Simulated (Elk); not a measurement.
A periodic structure is given below.

```cif
data_structure
_symmetry_space_group_name_H-M 'P 1'
_symmetry_Int_Tables_number 1
_cell_length_a 3.1110
_cell_length_b 3.1110
_cell_length_c 5.0930
_cell_angle_alpha 90.000
_cell_angle_beta 90.000
_cell_angle_gamma 120.000
_cell_volume 42.69
loop_
_atom_site_label
_atom_site_type_symbol
_atom_site_fract_x
_atom_site_fract_y
_atom_site_fract_z
_atom_site_occupancy
Li1 Li 0.33333 0.66667 0.25000 1
Li2 Li 0.66667 0.33333 0.75000 1
```

Question: Give a crystallographic description of this input.

Answer: The element is lithium. The symmetry is that of P6_3/mmc (No. 194), on a primitive hexagonal lattice. This arrangement goes by the name hexagonal close-packed (Mg type). The cell holds two atoms. The coordination, counted out to bonding distance, is Li 12.

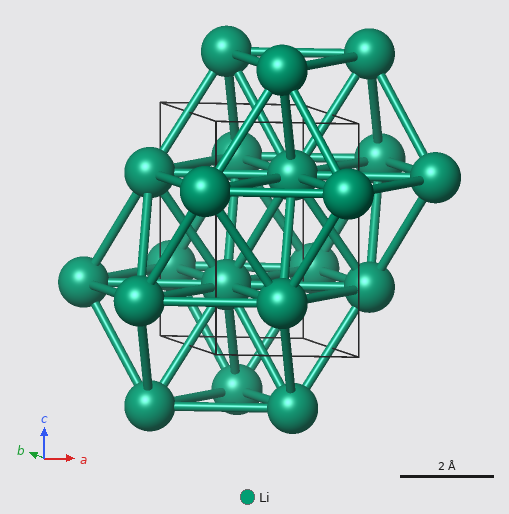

We look at a ball-and-stick model of the crystal slightly off an axis. The parallelepiped is the conventional unit cell. Neighbours across the faces are drawn wherever a bond reaches them.

Provenance: a measured structure from the Crystallography Open Database. Earlier steps of the study may have refined or changed the cell and positions. It went into a calculation with Elk.

Timing: the Elk run behind this (2 atoms in its input) took 52 s (wall time) on one thread of Intel Xeon Platinum 8259CL (Skylake/Cascade Lake). Launch command: `OMP_NUM_THREADS=1 elk`. The host was shared with other jobs, which can slow a run.
